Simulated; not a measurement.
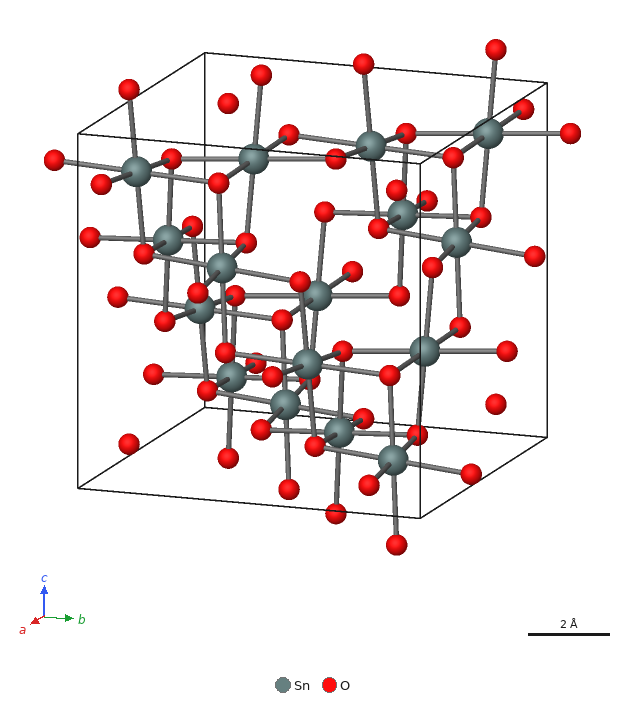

The structure (ball-and-stick view of the cell 4 times as large as that of the calculation, set on its symmetry axes, seen slightly off an axis; bonded neighbours outside the cell are drawn too).

**Single-point calculation of SnO2**

- system: SnO2 (12 atoms in the cell)
- method: DFT PBE, scalar-relativistic, plane waves, PAW, no spin polarisation

The structure was made by swapping elements on the sites of another compound; it need not be a known phase. It belongs to a series of runs on one base structure; here: band edges sought over the zone.

Output:
```
Engine: dft, aarch64-unknown-linux-gnu
Pseudopotentials: kind: paw
Pseudopotential: Sn, paw, valence charge 14, recommended cutoff 420 eV (normal), Sn.paw
Pseudopotential: O, paw, valence charge 6, recommended cutoff 420 eV (normal), O.paw
Functional definition: PBE
  parameter kappa = 0.804
  parameter beta = 0.06672455060314922
  exchange = pbe_x(kappa = kappa, mu = beta*pi^2/3)
  correlation = pbe_c(beta = beta)
Crystal: 12 atoms, lattice volume = 184.945 Å³
Basis set: ecut = 420 eV, 3695 PW (Γ), exchange–correlation on 90×90×90 points (8 copies of the dense FFT grid, shifted against one another)
Bands: 64, of which v1, the nominal top of the filled ones, is band 52 counted from 1 (51 counted from 0)
Symmetry: 48 space group operations
Space group: Fd-3m (ITA 227), of the structure as read, at distance tolerance 5.7e-5 Å
k-points: 16 of 216
Non-local potential: Sn, projectors of the file, l = 0: 2, l = 1: 2, l = 2: 2, l = 3: 2
Non-local potential: O, projectors of the file, l = 0: 2, l = 1: 2, l = 2: 1
PAW form: soft (Blöchl's): semilocal exchange-correlation on the pseudo side does not see the compensation charge
PAW one-centre angular grid: Sn, 590 points (default); XC on 64 Gauss nodes
PAW one-centre angular grid: O, 110 points (default); XC on 64 Gauss nodes
Initial density: read from a saved state, or passed on in memory by an earlier SCF of this step, an earlier step, the calling program or the single point that the run made first
Initial wavefunctions: pseudopotential atomic-orbital guess
Functional: x = pbe(κ = 0.804, μ = 0.2195149727645171), c = pbe(β = 0.06672455060314922)
iter 1 solved again at ethr=1.20e-7 eV; its pass at ethr=3.10e-3 eV (dr2=1.24e-4 eV) is discarded
SCF iter   1: F=—  HF=-28633.697931 eV  |F-HF|=—  |Δ(HF+E_count)|=         —  Δρ=1.42e-6  dr2=3.12e-9  ethr=1.20e-7  ⟨swp⟩=4.6  Hψ=7605  notcnv=0
eigensolver tolerance schedule: the retry pair's looser diagonalisation over-reported the residual by 39827.39 of it (diagonalisation noise at an unbounded share of the residual, at the tolerance the schedule requests for it); recorded, not acted on — ethr = c·dr2/N_el stays at c = 1.0e-1
preconditioner: auto → Resta (q_TF=auto, 2.479 Å⁻¹)  ε∞=3.2  [insulator: Δε(μ)=1.854 eV  Ē_g=18.653 eV  σ=0.020 eV  W_gap=1.00  n_scr=58 (ndim 8)  ℏωp=27.8 eV  f_vac=0.215  D(μ)=0.00/eV (n_scr^D=0)  ε∞_Penn≈3.2]
SCF iter   2: F=—  HF=-28633.698033 eV  |F-HF|=—  |Δ(HF+E_count)|=   1.02e-4  Δρ=1.51e-6  dr2=3.61e-9  ethr=3.00e-12  ⟨swp⟩=10.4  Hψ=5053  notcnv=0
SCF iter   3: F=-28633.698033 eV  HF=-28633.698033 eV  |F-HF|=7.06e-10  |Δ(HF+E_count)|=  8.33e-10  Δρ=6.70e-7  dr2=7.64e-10  ethr=3.00e-12  ⟨swp⟩=1.4  Hψ=2526  notcnv=0
SCF 1 converged in 3 iterations: F = -28633.698033 eV  dr2 = 7.64e-10
  greatest PAW one-centre occupation: 0.996 electrons in one spin orbital (limit 2), on the Sn atom at site 3 (counted from 0), in its partial waves of l = 2
NSCF: frozen V_eff on 16 k-points
NSCF: frozen V_eff on 16 k-points
NSCF: frozen V_eff on 16 k-points
NSCF: frozen V_eff on 1 k-points
NSCF: frozen V_eff on 2 k-points
NSCF: frozen V_eff on 2 k-points
NSCF: frozen V_eff on 2 k-points
NSCF: frozen V_eff on 2 k-points
NSCF: frozen V_eff on 3 k-points
SCF converged after 3 iterations
Free energy (F): -28633.698033 eV
Harris-Foulkes:  -28633.698033 eV  (|F-HF|=7.06e-10)
Internal energy: -28633.698033 eV  (E = F + TS)
E sigma→0 (E₀):  -28633.698033 eV
Fermi energy:    6.092045 eV
--- Per-component energies (eV) ---
  E_band       = -627.889402
  E_kinetic    = 2149.628443
  E_local      = -9043.589253  (includes V_loc(G=0)·N_el)
  E_nonlocal   = 265.153874
  E_hartree    = 4446.340740
  E_xc         = -2108.241114
  E_vxc        = -1124.837098  (∫ρ·V_xc dr)
  E_paw        = -17848.393963  (= ΣΔE_a)
  E_vpaw       = -1766.945705  (= ΣTr[D̂ρ^β])
  E_aug_tail   = 0.019172  (compensation charges beyond the density's cutoff)
  E_ewald      = -6494.615932
  E_smearing   = -0.000000  (= −TS)
  E_closure    = 0.000000  (closes the sum)
  Σ components = -28633.698033   (vs F -28633.698033, Δ=0.00e0)
--- Forces (eV/Å), atoms counted from 1 ---
  atom   1  Sn     0.00000000     0.00000000     0.00000000
  atom   2  Sn    -0.00000000     0.00000000     0.00000000
  atom   3  Sn     0.00000000     0.00000000     0.00000000
  atom   4  Sn     0.00000000     0.00000000    -0.00000000
  atom   5  O     -0.00211369     0.00211369     0.00211369
  atom   6  O      0.00211369    -0.00211369     0.00211369
  atom   7  O      0.00211369     0.00211369    -0.00211369
  atom   8  O     -0.00211369    -0.00211369    -0.00211369
  atom   9  O      0.00211369    -0.00211369    -0.00211369
  atom  10  O     -0.00211369     0.00211369    -0.00211369
  atom  11  O     -0.00211369    -0.00211369     0.00211369
  atom  12  O      0.00211369     0.00211369     0.00211369
  max |Σ_I F_I| component: 1.99e-17 eV/Å
--- Stress (GPa, compression-positive) ---
        0.035108       0.000000       0.000000
       -0.000000       0.035108      -0.000000
        0.000000       0.000000       0.035108
  P = ⅓ Tr σ = 0.0351 GPa (0.351 kbar)
--- Band table (eV; the first three rows and the last of 16) ---
  k-point 0: bands = ["-15.4343", "-15.4343", "-15.4343", "-14.9085", "-14.7162", "-14.7162", "-14.5894", "-14.5894", "-14.5894", "-14.5699", "-14.5699", "-14.5699", "-14.5278", "-14.5278", "-14.3977", "-14.3977", "-14.3977", "-14.3747", "-14.3747", "-14.3747", "-12.7471", "-11.8742", "-11.2889", "-11.2889", "-11.2889", "-9.8415", "-9.8415", "-9.8415", "-1.0974", "-1.0974", "-1.0974", "0.5427", "0.5427", "0.9796", "1.3877", "2.7077", "2.7077", "2.7077", "2.9951", "2.9951", "2.9951", "4.3349", "4.3349", "4.6801", "4.6801", "4.6801", "4.7982", "4.7982", "4.7982", "5.1648", "5.1648", "5.1648", "7.0190", "10.4392", "10.4392", "10.4392", "11.1294", "11.1294", "11.1294", "14.1154", "15.5803", "15.5803", "16.0381", "16.5422"]
  k-point 1: bands = ["-15.4295", "-15.3923", "-15.3923", "-14.8839", "-14.7258", "-14.7258", "-14.6038", "-14.6038", "-14.5887", "-14.5834", "-14.5834", "-14.5700", "-14.5354", "-14.5354", "-14.4243", "-14.4062", "-14.4062", "-14.3940", "-14.3940", "-14.3747", "-12.7108", "-11.9245", "-11.3204", "-11.1814", "-11.1814", "-9.9300", "-9.9300", "-9.8118", "-1.0696", "-1.0696", "-0.9569", "0.6681", "0.6681", "0.9622", "1.4379", "2.4977", "2.6830", "2.6830", "2.9369", "2.9369", "3.0283", "4.1943", "4.1943", "4.5965", "4.6117", "4.6117", "4.6343", "4.8220", "4.8220", "5.1068", "5.1328", "5.1328", "7.4238", "10.4658", "10.5215", "10.5215", "11.1360", "11.4461", "11.4461", "14.1747", "15.4183", "15.4183", "15.8549", "16.0192"]
  k-point 2: bands = ["-15.4205", "-15.2780", "-15.2780", "-14.8236", "-14.8236", "-14.8221", "-14.6443", "-14.6443", "-14.5850", "-14.5702", "-14.5622", "-14.5622", "-14.5385", "-14.5385", "-14.4919", "-14.4565", "-14.4565", "-14.3963", "-14.3963", "-14.3747", "-12.6158", "-12.0557", "-11.3693", "-10.9081", "-10.9081", "-10.1685", "-10.1685", "-9.7583", "-1.0116", "-1.0116", "-0.6035", "0.8541", "0.9616", "0.9616", "1.5635", "2.0706", "2.6121", "2.6121", "2.8191", "2.8191", "3.0995", "3.8176", "3.8176", "4.3105", "4.5369", "4.5805", "4.5805", "4.8691", "4.8691", "4.9756", "5.0523", "5.0523", "8.2002", "10.3865", "10.6847", "10.6847", "11.1922", "12.2181", "12.2181", "14.3686", "14.7744", "14.7744", "15.3134", "15.5942"]
  k-point 15: bands = ["-15.2354", "-15.2354", "-15.0712", "-15.0712", "-14.8507", "-14.8507", "-14.6536", "-14.6536", "-14.5851", "-14.5851", "-14.5839", "-14.5839", "-14.5398", "-14.5398", "-14.5126", "-14.5126", "-14.4601", "-14.4601", "-14.4044", "-14.4044", "-12.3410", "-12.3410", "-11.0301", "-11.0301", "-10.5120", "-10.5120", "-10.0691", "-10.0691", "-0.8979", "-0.8979", "0.1606", "0.1606", "1.6879", "1.6879", "1.8078", "1.8078", "2.0607", "2.0607", "2.5084", "2.5084", "3.5352", "3.5352", "3.8922", "3.8922", "4.4272", "4.4272", "4.4739", "4.4739", "4.7941", "4.7941", "5.0715", "5.0715", "9.6110", "9.6110", "10.8946", "10.8946", "12.4416", "12.4416", "13.4955", "13.4955", "14.4725", "14.4725", "15.3106", "15.3106"]
```

This output came from the following input.

Input:
```yaml
crystal:
  lattice:
    - [0.0, 4.5220704122, 4.5220704122]
    - [4.5220704122, 0.0, 4.5220704122]
    - [4.5220704122, 4.5220704122, 0.0]
  atoms:
    - { symbol: Sn, position: [0.625, 0.125, 0.125] }
    - { symbol: Sn, position: [0.125, 0.625, 0.125] }
    - { symbol: Sn, position: [0.125, 0.125, 0.625] }
    - { symbol: Sn, position: [0.125, 0.125, 0.125] }
    - { symbol: O, position: [0.3268423738, 0.8910525421, 0.8910525421] }
    - { symbol: O, position: [0.8910525421, 0.3268423738, 0.8910525421] }
    - { symbol: O, position: [0.8910525421, 0.8910525421, 0.3268423738] }
    - { symbol: O, position: [0.8910525421, 0.8910525421, 0.8910525421] }
    - { symbol: O, position: [0.9231576262, 0.3589474579, 0.3589474579] }
    - { symbol: O, position: [0.3589474579, 0.9231576262, 0.3589474579] }
    - { symbol: O, position: [0.3589474579, 0.3589474579, 0.9231576262] }
    - { symbol: O, position: [0.3589474579, 0.3589474579, 0.3589474579] }
basis:
  ecutwfc: 420
kpoints:
  mp_grid: { grid: [6, 6, 6] }
  band_path: { path: [VBM, CBM], npoints: 2 }
hamiltonian:
  xc: pbe
scf:
  occupations: { method: gaussian, width: 0.02 }
output:
  forces: true
  stress: true
  eigenvalues: true
checkpoint:
  read: start.run
  write: ck
  compress: false
  write_wavefunctions: false
  write_every: 100000
```

Command:
```bash
dft run input.yaml --threads 2 --pin off --max-ram 5120MiB --backend cpu --events-out ev --progress --plain --runs-dir out
```

Results in brief:

| quantity | value |
| --- | --- |
| outcome | converged |
| space group (tolerance 0.01 Å) | Fd-3m (227) |
| electrons treated | 104 |
| free energy | −28633.6980 eV |
| Fermi energy | 6.092 eV |
| gap on the k-point mesh | 1.85 eV |
| gap on the band path | 1.85 eV |
| pressure | 0.04 GPa |
| largest force (length of the vector) | 0.004 eV/Å |
| hardware | 2 threads of Arm Neoverse V2, 24 GiB of memory available, shared host |
| wall time | 12 s (CPU time 23 s) |
| peak memory | 0.54 GiB |
